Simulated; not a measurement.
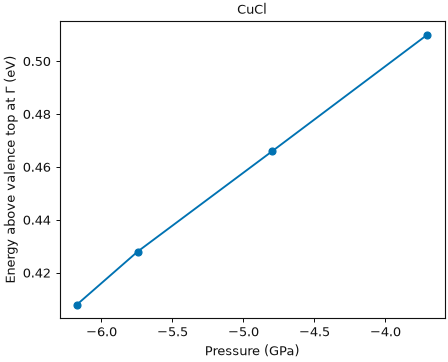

Lowest conduction level at Γ, counted from the valence-band top at Γ.

System: zincblende CuCl, space group F-43m, 2 atoms in the primitive cell. The cell is scaled uniformly. Computed with an electronic-structure code: LDA, all-electron LAPW, no spin polarisation, no spin-orbit coupling, 13×13×13 k mesh, Fermi-Dirac smearing of 0.05 eV.

**How does this level move from −6.2 GPa to −3.7 GPa?**

Γ rises by 0.10 eV.

**What is the pressure coefficient?**

A straight line through the points has a slope of +41 at Γ (meV per GPa).

The values:
| pressure | Γ (eV) | volume (Å³/atom) |
| --- | --- | --- |
| −6.2 GPa | 0.41 | 19.71 |
| −5.7 GPa | 0.43 | 19.51 |
| −4.8 GPa | 0.47 | 19.11 |
| −3.7 GPa | 0.51 | 18.71 |

LDA, GGA and most meta-GGA functionals understate gaps.

Timing: 4 timed runs behind this (inputs of 2 atoms) took 17 to 34 s of wall time each, on one thread of Arm Neoverse V2 or Intel Xeon 6975P-C (Granite Rapids). The hosts were shared, so the times are rough. The program was a development build.
